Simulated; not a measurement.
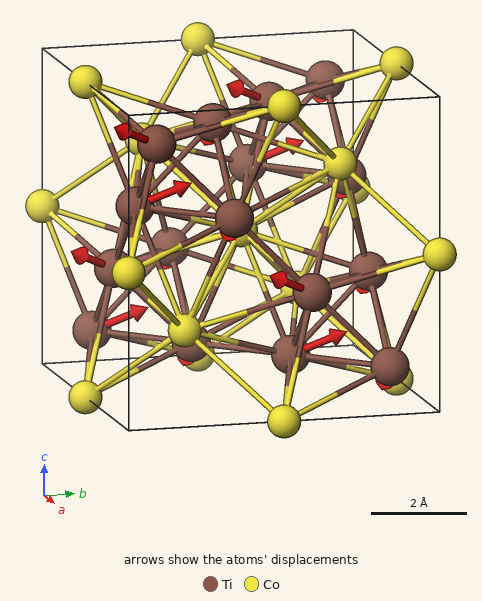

Lattice vibrations of a crystal of Ti₂Co at 0.98 times its rest volume, space group Fd-3m (No. 227), at the zone centre. The optical levels lie at 153i (×3), 118i (×2), 137 (×3), 154 (×3), 246 (×3), 481 cm⁻¹. One mode is drawn. Displacements are drawn as red arrows; their common scale and sign are arbitrary. The picture is a ball-and-stick view of the conventional cell (4 times the calculation's cell), seen slightly off an axis. Lengths and directions refer to the drawn axes.

Theory: DFT LDA, scalar-relativistic, plane waves, PAW. Settings: plane-wave cutoff 420 eV; k-point mesh 10 × 10 × 10; occupations gaussian; smearing width 0.2 eV; collinear spin.

The frequencies depend somewhat on the k-mesh and the smearing.

Q: Which of these frequencies is the drawn mode's?

A: The level at 246 cm⁻¹. This is the T₁u mode (triply degenerate; one member of the set is drawn), optical level 5 of 6, counted from below (2 lower levels are imaginary, so the structure is unstable), infrared-active by symmetry. The Co atoms hardly move; atoms of one kind move against one another, with no net shift of their sublattice. In this calculation the crystal has no gap, so free carriers would screen its infrared response.

Cost: the LDA phonon run behind this took 14 min of wall time on 2 threads of virtual AMD Turin (Zen 5), with a peak memory of 4 GiB. The command was `dft run input.yaml --threads 2 --pin off --max-ram 6144MiB --backend cpu --events-out ev --progress --plain --runs-dir out`. The host was shared, and the program was a development build.
